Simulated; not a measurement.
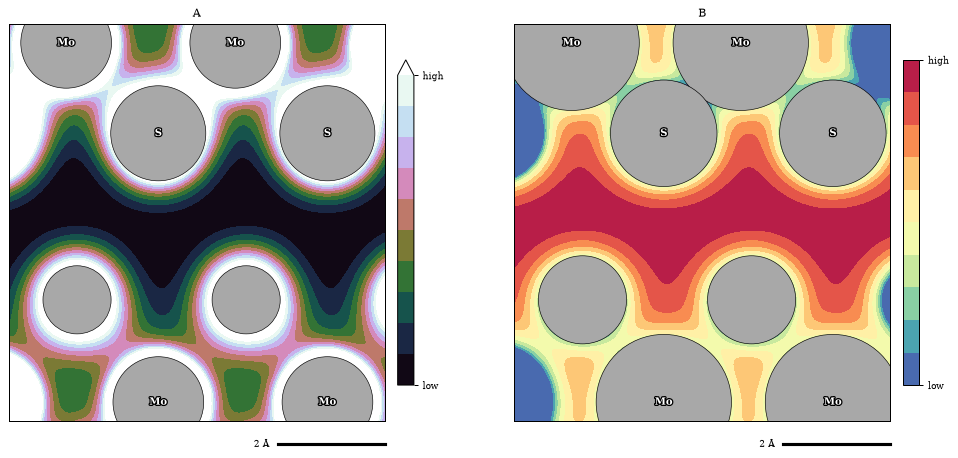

MoS$_{2}$: 2 fields on the (011) plane of the conventional cell, with unlabelled colour scales. Grey discs cover the atomic cores.

Space group P1; a cell that goes back to a database of computed crystals (as listed there, or changed since), not necessarily the ambient phase; computed without spin polarisation.

The calculation used DFT r2SCAN, plane waves, PAW.

Question: Which field does each panel show? The fields are: electrostatic potential energy of an electron and valence pseudo-density.

Answer: Panel A: valence pseudo-density. Panel B: electrostatic potential energy of an electron (low next to the atoms, rising into the space between them). From the grid: Mo–S (2.42 Å): the density is about 0.57 e/Å³ at the midpoint.

Run time: the run behind this (3 atoms in its input) took 9.5 s of wall time on one thread of Arm Neoverse V2. The host was shared, and the program was a development build.
